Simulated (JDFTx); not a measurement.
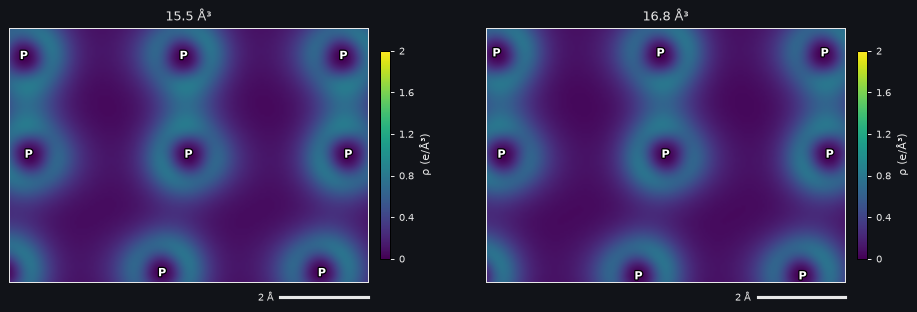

P. The valence pseudo-density of cells scaled evenly to different volumes (given per atom above each panel), on the (011̄) plane of each (indices in the axes of the cell below), at one length scale and on one colour scale.

A structure from a database of computed crystals, not necessarily the ambient phase.

Level of theory: Kohn-Sham DFT of a periodic cell, PBEsol, PseudoDojo-SR-PBEsol-0.4.1-standard in JDFTx 1.7.0 (patched build).

The largest cell:

```
P
1.0
     1.74843    1.00946    3.17086
    -1.74843    1.00946    3.17086
     0.00000   -2.01892    3.17086
P
2
Direct
  0.77292 0.77292 0.77292
  0.22708 0.22708 0.22708
```

| volume (Å³/atom) | P–P contact in the plane (Å) | ρ at its midpoint (e/Å³) | pressure (GPa) | 
| --- | --- | --- | --- |
| 15.50 | 2.262 | 0.712 | 2.1 | 
| 16.47 | 2.308 | ? | ? | 
| 16.79 | 2.323 | 0.644 | −4.9 | 

Q: What values belong in the row with question marks?

A: Over the known rows ln ρ falls by 1.65 per Å of P–P distance (the line through the two), which gives 0.660 e/Å³ at 2.308 Å; the calculation gives 0.660 e/Å³. For the pressure, a straight line in volume between the neighbouring rows gives −3.2 GPa; the calculation gives −3.4.

Time and hardware: 3 timed runs behind this (PBEsol equation of state; inputs of 2 atoms) took 43 to 55 s of wall time each, on one thread of Intel Xeon at 2.7 GHz. Launch command: `jdftx -c 1 -i P.in -o P.out`. The hosts were shared, so the times are rough.
